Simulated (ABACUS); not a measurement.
# Electronic-structure run of MnS (part 3 of 3)

The same run, continued: MnS (P6₃mc, 4 atoms in the cell); Kohn-Sham DFT of a periodic cell, r2SCAN, SG15 ONCV 1.2 PBE, spin-polarised (ABACUS 3.10.1); cutoff 1523.84 eV, 5×5×3 k-mesh, fermi-dirac of 0.05 eV, collinear spins. The structure derives from a Materials Project entry.

Geometry of the input (Å; fractional positions):
```
3.9536  0.0000  0.0000
-1.9768  3.4239  0.0000
0.0000  0.0000  6.3425
Mn 0.6667  0.3333  0.4988
Mn 0.3333  0.6667  0.9988
S  0.3333  0.6667  0.6262
S  0.6667  0.3333  0.1262
```

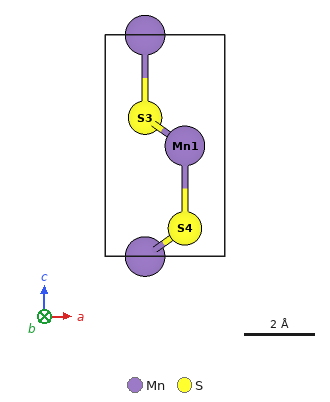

Figure 1. The structure (ball-and-stick view of the cell of the calculation, along the b axis; atoms are numbered from 1 in the order of the input). An atom can appear more than once, as a periodic image.

### Results in brief

```json
{"quantity": "outcome", "value": "converged"}
{"quantity": "space group (tolerance 0.01 Å)", "value": "P6₃mc (186)"}
{"quantity": "electrons treated", "value": "42"}
{"quantity": "free energy", "value": "−5979.3383 eV"}
{"quantity": "Fermi energy", "value": "8.303 eV"}
{"quantity": "gap on the k-point mesh", "value": "1.07 eV"}
{"quantity": "net moment of the cell", "value": "10.00 μB"}
{"quantity": "integrated absolute moment", "value": "10.00 μB"}
{"quantity": "pressure", "value": "4.49 GPa"}
{"quantity": "largest force (length of the vector)", "value": "0.330 eV/Å"}
```

### Notes

Semilocal DFT without U tends to delocalise the d electrons of such compounds and to underestimate the gap.

Hardware: 4 MPI ranks of Intel Xeon 6975P-C (Granite Rapids). The host was shared with other jobs.
